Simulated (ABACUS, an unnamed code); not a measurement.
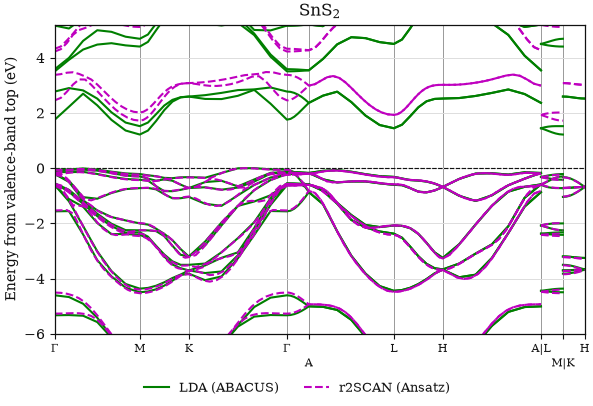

Band structures of SnS2, space group P6_3mc (No. 186), 6 atoms in the cell (a = 3.676 Å, c = 12.339 Å (hexagonal axes)), by two methods on the same cell. Each is counted from its own valence-band top.

**What changes from one method to the other?**

LDA (ABACUS) gives a gap of 1.22 eV along the path and r2SCAN (unnamed code) gives a gap of 1.72 eV along the path.

Settings. LDA (ABACUS): GBRV ultrasoft 1.5 LDA, no spin polarisation, no spin-orbit coupling, 544 eV cutoff, Fermi-Dirac smearing of 0.05 eV (ABACUS). r2SCAN (unnamed code): unnamed-code PAW, no spin polarisation, no spin-orbit coupling, 8×8×3 k mesh, 500 eV cutoff, Fermi-Dirac smearing of 0.05 eV (unnamed code).

Bands are joined in order of energy. The two runs differ in program as well. Spin-orbit coupling is left out, which matters for Sn. LDA, GGA and most meta-GGA functionals understate gaps. The usual form of SnS2 is the layered CdI2 type. r2SCAN (unnamed code): the PAW data sets were made with another functional. LDA (ABACUS): the density is read from an earlier self-consistent run, whose mesh may be coarse.

Wall time with 6 atoms in the input: r2SCAN band structure in the unnamed code, 88 s on 2 threads of Intel Xeon at 2.5 GHz (Skylake/Cascade Lake). The hosts were shared, so the times are rough. The unnamed code was a development build.
